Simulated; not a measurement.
System: rocksalt CaSe, space group Fm-3m (No. 225), 2 atoms in the primitive cell; unstrained, cubic a = 5.912 Å. The cell is strained along x by the value listed, with the other lengths fixed. The atoms are relaxed in each cell. PBE, built-in PAW, no spin polarisation, no spin-orbit coupling, 8×8×8 k mesh, 420 eV cutoff.

At 0 % the lowest conduction level lies 3.36 eV (Γ) above the valence top at Γ.

How does this level move from −4 % to +4 %?

Answer. Γ falls by 0.36 eV.

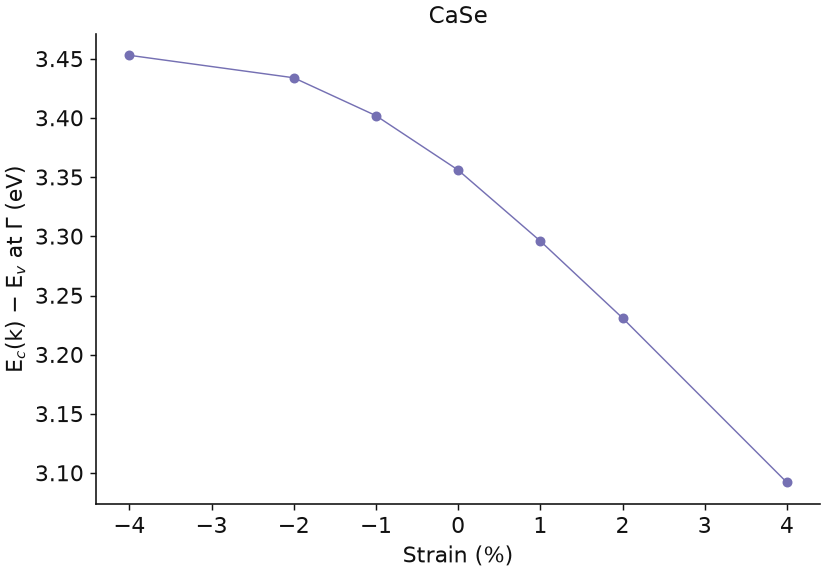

Lowest conduction level at Γ, counted from the valence-band top at Γ.

| strain | Γ (eV) | gap on the mesh (eV) |
| --- | --- | --- |
| −4 % | 3.45 | 1.89 |
| −2 % | 3.43 | 1.96 |
| −1 % | 3.40 | 2.00 |
| 0 % | 3.36 | 2.03 |
| +1 % | 3.30 | 2.05 |
| +2 % | 3.23 | 2.07 |
| +4 % | 3.09 | 2.11 |

The smallest gap over all k points computed is 1.89, 1.96, 2.00, 2.03, 2.05, 2.07 and 2.11 eV in turn; it lies up to 1.57 eV under the lowest value plotted. The strain splits the threefold valence top at Γ, and levels count from its highest part. The relaxation stopped at its first step, so nothing moved. Spin-orbit coupling is left out, which matters for Se. LDA, GGA and most meta-GGA functionals understate gaps.

Run times: 7 timed runs behind this (PBE relaxation; inputs of 2 atoms) needed 0.98 to 1.9 s of wall time each (median 1.6 s), on 2 threads of various Arm Neoverse and Intel Xeon processors. Launch command: `dft run input.yaml --threads 2 --pin off --max-ram 5632MiB --backend cpu --events-out ev --progress --plain --runs-dir out`. The hosts were shared, so the times are rough. The program was a development build.
